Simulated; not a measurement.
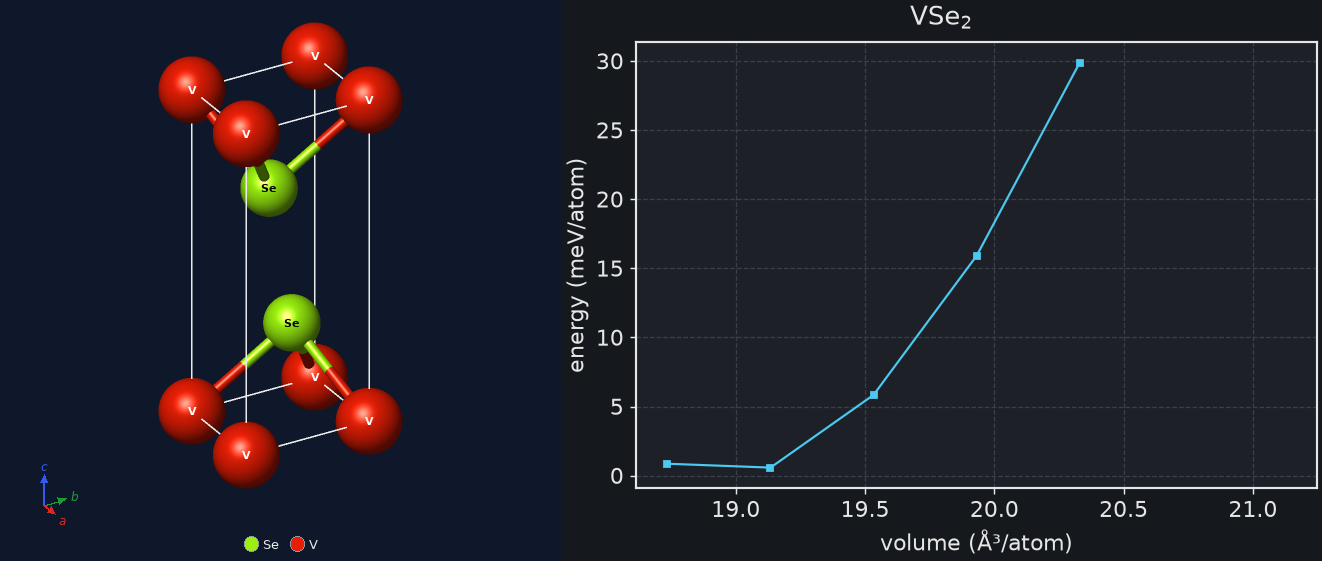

The figure shows the energy against volume for VSe₂, space group P-3m1 (No. 164). The conventional cell is drawn beside the plot.

Structure:
```yaml
crystal:
  lattice:
    - [3.35500, 0.00000, 0.00000]
    - [-1.67750, 2.90552, 0.00000]
    - [0.00000, 0.00000, 6.13400]
  atoms:
    - { symbol: Se, position: [0.66667, 0.33333, 0.75000] }
    - { symbol: Se, position: [0.33333, 0.66667, 0.25000] }
    - { symbol: V, position: [0.00000, 0.00000, 0.00000] }
```

How it was computed, with an electronic-structure code: all-electron LAPW DFT, collinear spins; energies at scaled volumes of the given cell, shape and fractions fixed, counted from the fit's minimum, third-order Birch-Murnaghan fit. Level: LDA, collinear spin.

k mesh 9×9×5; occupations Fermi–Dirac; smearing width 0.05 eV; potentials all electron LAPW, scalar relativistic; program settings basis error eV/atom 0.002.

The points at volume 20.73 Å³/atom and 21.13 Å³/atom are left out of the plot. What values does the calculation give there?

```
volume (Å³/atom)  energy (meV/atom)
           20.73              47.21
           21.13              67.90
```

Caveats: the program warns: seeded moment not kept; the atomic fractions, and in a volume scan the shape, are frozen while scaling, which makes layered, chain and framework solids too stiff.

Timing: the LDA equation of state behind this (3 atoms in its input) needed 2 min of wall time on 4 threads of Arm Neoverse V2. The host was shared, and the program was a development build.
